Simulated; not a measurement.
# What a change does: single-point calculation on P

System: P (4 atoms in the cell).
Method of run A: DFT PBE, scalar-relativistic, plane waves, PAW, no spin polarisation.

The structure was made by swapping elements on the sites of another compound; it need not be a known phase. Text and figures count atoms from 1; the logs count them from 0 in places.

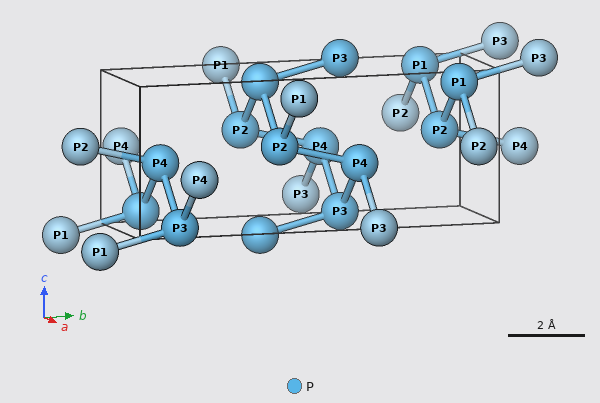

**Figure 1.** The structure as given in the input (ball-and-stick view of the cell 2 times as large as that of the calculation, set on its symmetry axes, seen slightly off an axis; neighbours outside the cell are drawn fainter; atoms are numbered from 1 in the order of the input). Near neighbours in the crystal (not all of them lie inside the picture): P has 3 P at 2.22 to 2.28 Å.

### Input file, run A
```yaml
crystal:
  lattice:
    - [1.6335487891, -4.9875107395, 0.0]
    - [1.6335487891, 4.9875107395, 0.0]
    - [0.0, 0.0, 4.0746517139]
  atoms:
    - { symbol: P, position: [0.1111792964, 0.8888207036, 0.9339484716] }
    - { symbol: P, position: [0.6111792964, 0.3888207036, 0.5660515284] }
    - { symbol: P, position: [0.8888207036, 0.1111792964, 0.0660515284] }
    - { symbol: P, position: [0.3888207036, 0.6111792964, 0.4339484716] }
basis:
  ecutwfc: 420
kpoints:
  mp_grid: { grid: [14, 14, 10] }
hamiltonian:
  xc: pbe
scf:
  occupations: { method: gaussian, width: 0.1 }
output:
  forces: true
  stress: true
  eigenvalues: true
```

Launched with:
```bash
dft run input.yaml --threads 1 --pin off --max-ram 1331MiB --backend cpu --events-out ev --progress --plain --runs-dir out
```

Hardware: 1 thread of an Arm (aarch64) CPU, shared host.

### Output, shortened to warnings, some set-up lines, iterations and results (run A)
```
Basis set: ecut = 420 eV, 1297 PW (Γ), exchange–correlation on 72×72×60 points (8 copies of the dense FFT grid, shifted against one another)
Symmetry: 8 space group operations
k-points: 342 of 1960
Initial density: superposition of atomic densities (neutral atoms: chi_scale 0, normalization atom), corrected by the library's trained network
[...]
SCF iter   1: F=—  HF=-3022.421772 eV  |F-HF|=—  |Δ(HF+E_count)|=         —  Δρ=3.00e-3  dr2=4.60e-3  ethr=1.77e-3  ⟨swp⟩=7.3  Hψ=34647  notcnv=0
SCF iter   2: F=—  HF=-3022.421098 eV  |F-HF|=—  |Δ(HF+E_count)|=   6.74e-4  Δρ=1.80e-3  dr2=1.93e-3  ethr=2.30e-5  ⟨swp⟩=2.2  Hψ=9985  notcnv=0
SCF iter   3: F=—  HF=-3022.421084 eV  |F-HF|=—  |Δ(HF+E_count)|=   1.45e-5  Δρ=2.98e-4  dr2=5.67e-5  ethr=9.63e-6  ⟨swp⟩=2.0  Hψ=7106  notcnv=0
SCF iter   4: F=—  HF=-3022.421073 eV  |F-HF|=—  |Δ(HF+E_count)|=   1.13e-5  Δρ=1.21e-4  dr2=7.80e-6  ethr=2.83e-7  ⟨swp⟩=2.8  Hψ=8111  notcnv=0
SCF iter   5: F=—  HF=-3022.421076 eV  |F-HF|=—  |Δ(HF+E_count)|=   2.99e-6  Δρ=1.47e-5  dr2=2.20e-7  ethr=3.90e-8  ⟨swp⟩=2.3  Hψ=8291  notcnv=0
SCF iter   6: F=-3022.421076 eV  HF=-3022.421076 eV  |F-HF|=2.43e-8  |Δ(HF+E_count)|=   7.95e-8  Δρ=4.44e-6  dr2=3.46e-8  ethr=5.00e-10  ⟨swp⟩=7.4  Hψ=26414  notcnv=0
SCF 1 converged in 6 iterations: F = -3022.421076 eV  dr2 = 3.46e-8
SCF converged after 6 iterations
Free energy (F): -3022.421076 eV
Harris-Foulkes:  -3022.421076 eV  (|F-HF|=2.43e-8)
Internal energy: -3022.419696 eV  (E = F + TS)
E sigma→0 (E₀):  -3022.420386 eV
Entropy (-TS):   -0.001379 eV (-0.345 meV/atom)
Fermi energy:    9.290404 eV
--- Per-component energies (eV) ---
  E_band       = 50.304427
  E_kinetic    = 283.525333
  E_local      = -185.264911  (includes V_loc(G=0)·N_el)
  E_nonlocal   = 135.756437
  E_hartree    = 45.445037
  E_xc         = -246.896025
  E_vxc        = -244.473123  (∫ρ·V_xc dr)
  E_paw        = -2277.337366  (= ΣΔE_a)
  E_vpaw       = -30.127912  (= ΣTr[D̂ρ^β])
  E_aug_tail   = 0.000013  (compensation charges beyond the density's cutoff)
  E_ewald      = -777.648215
  E_smearing   = -0.001379  (= −TS)
  E_closure    = -0.000000  (closes the sum)
  Σ components = -3022.421076   (vs F -3022.421076, Δ=0.00e0)
--- Forces (eV/Å), atoms counted from 1 ---
  atom   1  P      0.00000000     0.29366892    -0.04364985
  atom   2  P      0.00000000     0.29366892     0.04364985
  atom   3  P      0.00000000    -0.29366892     0.04364985
  atom   4  P      0.00000000    -0.29366892    -0.04364985
  max |Σ_I F_I| component: 5.55e-17 eV/Å
--- Stress (GPa, compression-positive) ---
        7.899351       0.000000       0.000000
        0.000000       3.911353       0.000000
        0.000000       0.000000       4.872750
  P = ⅓ Tr σ = 5.5612 GPa (55.612 kbar)
```

Run B used a changed input.

### The two runs side by side

| quantity | run A | run B |
| --- | --- | --- |
| outcome | converged | converged |
| free energy per atom (eV) | −755.6053 | −755.6032 |
| energy per atom, smearing taken to zero (eV) | −755.6051 | −755.6028 |
| gap on the mesh (eV) | 0.00 | 0.00 |
| pressure (GPa) | 5.56 | 5.73 |
| largest force (eV/Å) | 0.297 | 0.371 |
| SCF iterations | 6 | 6 |
| irreducible k-points | 342 | 39 |
| plane waves at Γ | 1297 | 1297 |
| wall time (shared host) | 21 s | 2.8 s |

Which change of the input explains these differences?

The change (lines with − go, lines with + come):
```diff
-  mp_grid: { grid: [14, 14, 10] }
+  mp_grid: { grid: [6, 6, 4] }
```

The free energy of run B is 2.1 meV per atom higher, which measures how much it depends on this numerical setting. The pressure goes from 5.56 to 5.73 GPa. The largest force goes from 0.297 to 0.371 eV/Å. The number of SCF iterations is the same. The irreducible k-points go from 342 to 39.

### Output, shortened to warnings, some set-up lines, iterations and results (run B)
```
Basis set: ecut = 420 eV, 1297 PW (Γ), exchange–correlation on 72×72×60 points (8 copies of the dense FFT grid, shifted against one another)
Symmetry: 8 space group operations
k-points: 39 of 144
Initial density: superposition of atomic densities (neutral atoms: chi_scale 0, normalization atom), corrected by the library's trained network
[...]
SCF iter   1: F=—  HF=-3022.413822 eV  |F-HF|=—  |Δ(HF+E_count)|=         —  Δρ=2.86e-3  dr2=5.12e-3  ethr=1.77e-3  ⟨swp⟩=7.1  Hψ=3940  notcnv=0
SCF iter   2: F=—  HF=-3022.412847 eV  |F-HF|=—  |Δ(HF+E_count)|=   9.75e-4  Δρ=1.29e-3  dr2=1.13e-3  ethr=2.56e-5  ⟨swp⟩=2.4  Hψ=1191  notcnv=0
SCF iter   3: F=—  HF=-3022.412794 eV  |F-HF|=—  |Δ(HF+E_count)|=   5.33e-5  Δρ=7.76e-4  dr2=2.60e-4  ethr=5.67e-6  ⟨swp⟩=2.0  Hψ=812  notcnv=0
SCF iter   4: F=—  HF=-3022.412832 eV  |F-HF|=—  |Δ(HF+E_count)|=   3.78e-5  Δρ=1.97e-4  dr2=1.21e-5  ethr=1.30e-6  ⟨swp⟩=2.8  Hψ=860  notcnv=0
SCF iter   5: F=—  HF=-3022.412832 eV  |F-HF|=—  |Δ(HF+E_count)|=   3.00e-7  Δρ=3.24e-5  dr2=5.66e-7  ethr=6.06e-8  ⟨swp⟩=2.8  Hψ=936  notcnv=0
SCF iter   6: F=-3022.412832 eV  HF=-3022.412832 eV  |F-HF|=1.38e-8  |Δ(HF+E_count)|=   2.08e-7  Δρ=5.22e-6  dr2=2.43e-8  ethr=5.00e-10  ⟨swp⟩=8.7  Hψ=3340  notcnv=0
SCF 1 converged in 6 iterations: F = -3022.412832 eV  dr2 = 2.43e-8
SCF converged after 6 iterations
Free energy (F): -3022.412832 eV
Harris-Foulkes:  -3022.412832 eV  (|F-HF|=1.38e-8)
Internal energy: -3022.409658 eV  (E = F + TS)
E sigma→0 (E₀):  -3022.411245 eV
Entropy (-TS):   -0.003175 eV (-0.794 meV/atom)
Fermi energy:    9.230114 eV
--- Per-component energies (eV) ---
  E_band       = 50.356853
  E_kinetic    = 283.562056
  E_local      = -185.360414  (includes V_loc(G=0)·N_el)
  E_nonlocal   = 135.801928
  E_hartree    = 45.485128
  E_xc         = -246.905085
  E_vxc        = -244.483620  (∫ρ·V_xc dr)
  E_paw        = -2277.345067  (= ΣΔE_a)
  E_vpaw       = -30.134180  (= ΣTr[D̂ρ^β])
  E_aug_tail   = 0.000013  (compensation charges beyond the density's cutoff)
  E_ewald      = -777.648215
  E_smearing   = -0.003175  (= −TS)
  E_closure    = 0.000000  (closes the sum)
  Σ components = -3022.412832   (vs F -3022.412832, Δ=0.00e0)
--- Forces (eV/Å), atoms counted from 1 ---
  atom   1  P      0.00000000     0.36923120    -0.03174728
  atom   2  P      0.00000000     0.36923120     0.03174728
  atom   3  P     -0.00000000    -0.36923120     0.03174728
  atom   4  P      0.00000000    -0.36923120    -0.03174728
  max |Σ_I F_I| component: 5.55e-17 eV/Å
--- Stress (GPa, compression-positive) ---
        9.550878       0.000000       0.000000
        0.000000       2.261213       0.000000
        0.000000       0.000000       5.390001
  P = ⅓ Tr σ = 5.7340 GPa (57.340 kbar)
```
